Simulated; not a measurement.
## Run report: Pd, geometry relaxation (part 2 of 2)

Continued. System: Pd (slab, 4 atoms in the cell). Method: DFT PBE, scalar-relativistic, plane waves, PAW, no spin polarisation; cutoff 420 eV, 10×10×1 k-mesh, Gaussian smearing of 0.1 eV. The structure derives from an entry of the Crystallography Open Database. The input holds or restrains some coordinates.

Geometry of the input (Å; fractional positions):
```
2.7877  0.0000  0.0000
0.0000  2.7877  0.0000
0.0000  0.0000  22.9136
Pd 0.5000  0.5000  0.3710
Pd 0.0000  0.0000  0.4570
Pd 0.5000  0.5000  0.5430
Pd 0.0000  0.0000  0.6290
```

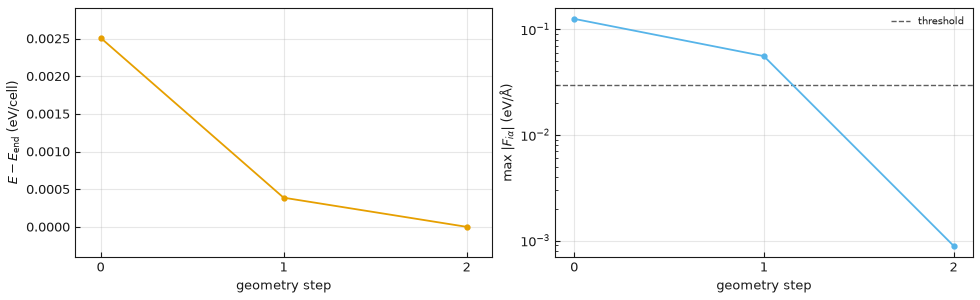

Figure 1. Progress of the restrained relaxation, step by step (the first geometry is step 0 here and step 1 in the log).

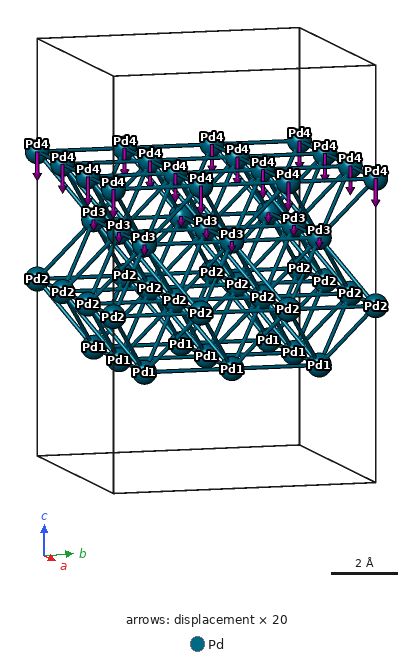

Figure 2. The starting structure with the displacements as pink arrows, magnified 20 times (ball-and-stick view of the 3 × 3 repeat of the cell, with the vacuum cut short, seen slightly off an axis). The atom that moves furthest is Pd4 (0.046 Å). The cell stays as it was. Distances before and after: Pd3–Pd4 2.788 → 2.768 Å, Pd2–Pd3 2.788 → 2.775 Å. After 2 geometry steps the energy has fallen by 2.5 meV per cell of the calculation. Largest force component left free by the constraints: 0.13 eV/Å at the start, 0.00089 eV/Å at the end. (Atoms are counted from 1 in the order of the input.)

```
WARN: The output density's exchange-correlation potential varies sharply where the density is thin. Do not read a vacuum level from v_tot or v_xc, or from such a field of the output density. On a cell that repeats whose density bears no net charge and no dipole along the vacuum's axis use v_es (v_loc + v_h of the components); under efield.dipole_correction with no amplitude use v_es + v_field, which holds any external_charges[].barrier, or the levels of the report's work_function block, which leave it out; under a non-zero efield.amplitude the vacuum is tilted and has no level; on a cell that repeats and bears such a dipole with no correction it is tilted too, and efield.dipole_correction with no amplitude gives each side of its ramp a level where efield: is served; in a cell that repeats whose density bears a net charge (total_charge, or a fill off its count) it is curved and has none; of a slab under crystal.periodic whose density bears no net charge use v_es, which has a level on each side, short of where the two are joined; of another it falls or rises all the way out and has none; of a slab beside external_charges read slab_vacuum_level instead, which it has where they leave it neutral. The grid or the basis barely resolves most such structure, and the values can differ between equally converged runs; as a rule a tighter scf.convergence.dr2_threshold does not remove it. Where the density itself ripples (under the LDA too) a higher basis.ecutwfc lessens it. The files hold the spikes' plane waves up to the density's cutoff. Files: v_tot_of_output_density and the like, and their columns of v_z.tsv (output.write_potential); v_xc_of_output_density and the like, and their columns of v_comp_z.tsv (output.write_potential_components). Measured: with its Gaussian average of σ = 0.25 Å subtracted twice, the exchange-correlation potential is over 0.1 eV at 4 of the grid points where the equally averaged density (valence and model cores) is under 1e-3 e/Å³, and 0.124 eV at the most among them, at an averaged density of 4.8e-9 e/Å³. The input density's (outcome.potential() and, of a run that writes arrays, v_tot and v_xc) is over 0.1 eV, so measured, at 6 points of its own thin density, 0.118 eV at the most. See output.write_potential in the manual, Limitations
SCF converged after 9 iterations
Free energy (F): -27889.935946 eV
Harris-Foulkes:  -27889.935946 eV  (|F-HF|=2.25e-9)
Internal energy: -27889.881619 eV  (E = F + TS)
E sigma→0 (E₀):  -27889.908783 eV
Entropy (-TS):   -0.054327 eV (-13.582 meV/atom)
Fermi energy:    3.163739 eV
Dipole field:    D = 0.000158 V/Å  (p = 0.000155 e·Å, saw-weighted, corrected)
Work function:   Φ+ = 5.0829 eV   Φ− = 5.0865 eV
Levels:          The Fermi level and band energies are counted from a zero that moves with the ramp; work functions are not
--- Per-component energies (eV) ---
  E_band       = -1718.432455
  E_kinetic    = 2052.338400
  E_local      = -109401.830442  (includes V_loc(G=0)·N_el)
  E_nonlocal   = 871.050533
  E_hartree    = 53460.843639
  E_xc         = -671.272496
  E_vxc        = -841.642546  (∫ρ·V_xc dr)
  E_paw        = -15002.462282  (= ΣΔE_a)
  E_vpaw       = -1320.046022  (= ΣTr[D̂ρ^β])
  E_aug_tail   = 0.000839  (compensation charges beyond the density's cutoff)
  E_efield     = 0.000000  (sawtooth field / dipole correction)
  E_vefield    = 0.000182  (∫n·V_field dr)
  E_ewald      = 40801.450188
  E_smearing   = -0.054327  (= −TS)
  E_closure    = 0.000000  (closes the sum)
  Σ components = -27889.935946   (vs F -27889.935946, Δ=0.00e0)
--- Forces (eV/Å), atoms counted from 1 ---
  atom   1  Pd     0.00000000    -0.00000000     0.12596897
  atom   2  Pd    -0.00000000     0.00000000    -0.12621296
  atom   3  Pd    -0.00000000     0.00000000    -0.00068448
  atom   4  Pd     0.00000000    -0.00000000     0.00089445
  max |Σ_I F_I| component: 3.40e-5 eV/Å
--- Band table (eV; the first three rows and the last of 21) ---
  k-point 0: bands = ["-80.8762", "-80.8385", "-80.3704", "-80.3392", "-46.7111", "-46.5368", "-46.5077", "-46.5077", "-46.4345", "-46.4345", "-46.0744", "-46.0744", "-46.0444", "-46.0444", "-45.9738", "-45.9421", "-3.1356", "-1.8305", "-1.4730", "-1.4415", "-1.0001", "-0.7831", "-0.0650", "0.3921", "0.7479", "0.7479", "1.5998", "1.6184", "1.6184", "1.8899", "2.1311", "2.3042", "2.5599", "2.6227", "2.6227", "2.9974", "3.1527", "3.2685", "3.2685", "4.3756", "5.9008", "8.1912", "8.3540", "9.3567"]
  k-point 1: bands = ["-80.8740", "-80.8377", "-80.3689", "-80.3378", "-46.7070", "-46.5579", "-46.5061", "-46.5043", "-46.4534", "-46.4344", "-46.0919", "-46.0732", "-46.0620", "-46.0432", "-45.9721", "-45.9406", "-2.9158", "-1.6724", "-1.3391", "-1.2884", "-0.8836", "-0.6309", "0.0092", "0.4853", "0.6876", "0.7833", "1.2568", "1.5087", "1.6199", "1.9348", "2.1380", "2.2442", "2.3527", "2.4679", "2.8008", "2.8544", "3.0608", "3.0759", "3.3077", "4.8551", "6.4999", "8.4081", "8.5512", "9.5831"]
  k-point 2: bands = ["-80.8681", "-80.8357", "-80.3652", "-80.3340", "-46.6980", "-46.6055", "-46.5106", "-46.4999", "-46.4948", "-46.4346", "-46.1372", "-46.1076", "-46.0702", "-46.0400", "-45.9681", "-45.9368", "-2.3374", "-1.4246", "-1.0593", "-0.8209", "-0.8062", "-0.0182", "0.3833", "0.6377", "0.7277", "0.8574", "0.8766", "1.2538", "1.4244", "1.8062", "1.8774", "2.0485", "2.1268", "2.2694", "2.6304", "2.7037", "3.1057", "3.2733", "3.5943", "5.8044", "7.6610", "9.0593", "9.1342", "10.2655"]
  k-point 20: bands = ["-80.8360", "-80.8169", "-80.3401", "-80.3089", "-46.6990", "-46.6990", "-46.5908", "-46.5908", "-46.5892", "-46.5636", "-46.2407", "-46.2407", "-46.2114", "-46.2114", "-45.9512", "-45.9181", "-1.5864", "-1.5663", "-1.3125", "-1.3125", "-0.6975", "-0.6595", "-0.2008", "-0.2008", "1.2952", "1.2952", "2.3544", "2.3642", "2.8014", "2.8014", "2.9515", "2.9528", "3.4112", "3.4265", "3.7266", "3.7563", "7.5331", "7.5331", "9.8649", "9.8649", "12.5072", "12.5072", "13.3394", "13.3519"]
--- Relaxed structure (3 steps of the walk, 3 accepted, 0 SCFs on fresh bases) ---
  F+E_penalty+E_count = -27889.93594599 eV   max|allowed force component| = 8.944e-4 eV/Å
  atoms:
    - { symbol: Pd, position: [0.49999999999999994, 0.49999999999999994, 0.37095932089999994] }
    - { symbol: Pd, position: [0.0, 0.0, 0.4569864403] }
    - { symbol: Pd, position: [0.49999999999999994, 0.49999999999999994, 0.5422371178400301] }
    - { symbol: Pd, position: [-3.228734649160927e-18, 1.1399384777942196e-33, 0.6270188964997557] }
```

Trajectory as extended XYZ (Å, eV, eV/Å), 3 frames, from step=1 to step=3
```
4
Lattice="2.7877 0.0000 0.0000 0.0000 2.7877 0.0000 0.0000 0.0000 22.9136" Properties=species:S:1:pos:R:3:forces:R:3 step=1 energy=-27889.93344
Pd    1.3938    1.3938    8.5000    0.0000   0.0000   0.1261
Pd    0.0000    0.0000   10.4712    0.0000   0.0000  -0.0493
Pd    1.3938    1.3938   12.4424    0.0000   0.0000   0.0493
Pd    0.0000    0.0000   14.4136    0.0000   0.0000  -0.1261
4
Lattice="2.7877 0.0000 0.0000 0.0000 2.7877 0.0000 0.0000 0.0000 22.9136" Properties=species:S:1:pos:R:3:forces:R:3 step=2 energy=-27889.93556
Pd    1.3938    1.3938    8.5000    0.0000   0.0000   0.1256
Pd    0.0000    0.0000   10.4712    0.0000   0.0000  -0.1487
Pd    1.3938    1.3938   12.4195    0.0000   0.0000  -0.0329
Pd    0.0000    0.0000   14.3506    0.0000   0.0000   0.0559
4
Lattice="2.7877 0.0000 0.0000 0.0000 2.7877 0.0000 0.0000 0.0000 22.9136" Properties=species:S:1:pos:R:3:forces:R:3 step=3 energy=-27889.93595
Pd    1.3938    1.3938    8.5000    0.0000   0.0000   0.1260
Pd    0.0000    0.0000   10.4712    0.0000   0.0000  -0.1262
Pd    1.3938    1.3938   12.4246    0.0000   0.0000  -0.0007
Pd    0.0000    0.0000   14.3672    0.0000   0.0000   0.0009
```

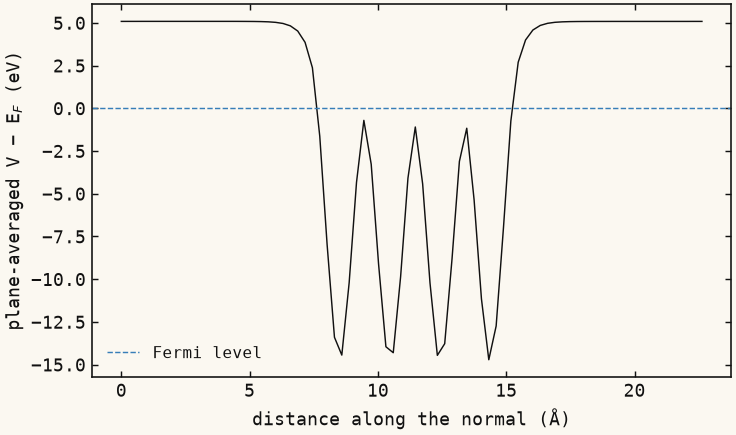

Figure 3. Plane average of the electrostatic potential energy of an electron across the cell, from the Fermi level. The vacuum level lies 5.08 eV above the Fermi level.

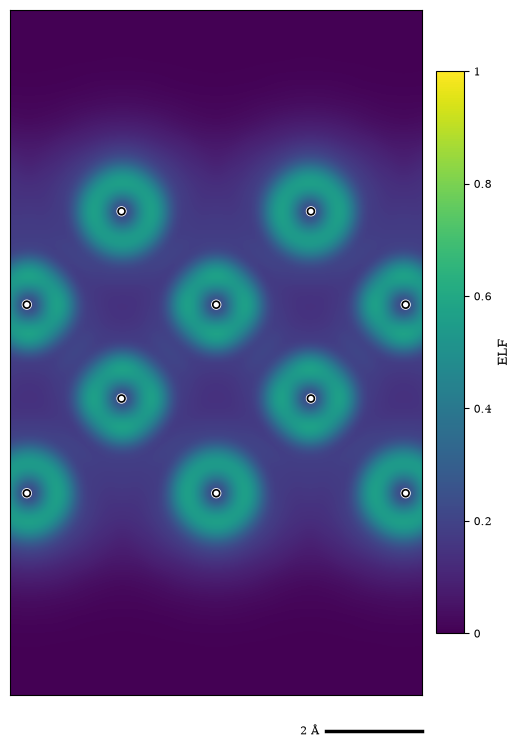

Figure 4. Electron localisation function on the (110) plane of the calculation cell, a cut from vacuum to vacuum. Circles mark the nuclei in the plane (Pd). Pd–Pd (2.77 Å): the ELF is about 0.20 at the midpoint; no localised pair between them. The strong features right at Pd lie inside the PAW spheres (semicore, d or f shells) and say nothing about bonding. The fields are those of the smooth PAW valence density.

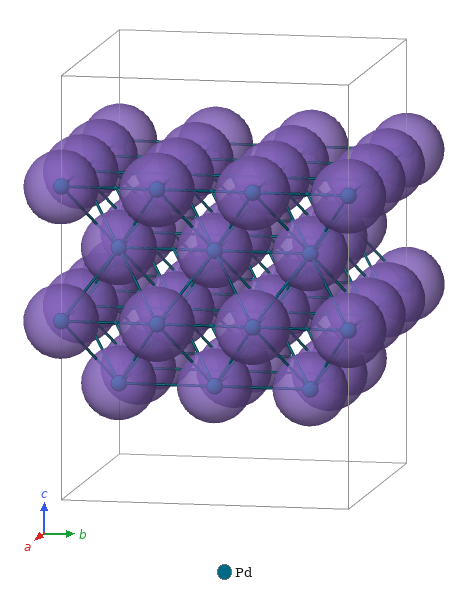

Figure 5. Isosurface of the valence pseudo-density at 0.5 e/Å³ (purple), seen slightly off an axis. Sticks mark near contacts. At this value the density breaks into separate islands; it holds about 85 % of the electrons treated as valence (semicore included). It is pinched off along the Pd–Pd (2.77 Å) contacts. On the grid the lowest density along these lines, outside the cores, is 0.29 e/Å³ (Pd–Pd, 2.77 Å).

Time and hardware: a run of the PBE relaxation behind this (4 atoms in its input) needed 25 s of wall time on one thread of AMD EPYC 9R45 (Zen 5). The command was `dft run input.yaml --threads 1 --pin off --max-ram 2560MiB --backend cpu --events-out ev --progress --plain --runs-dir out`. The host was shared, and the program was a development build.
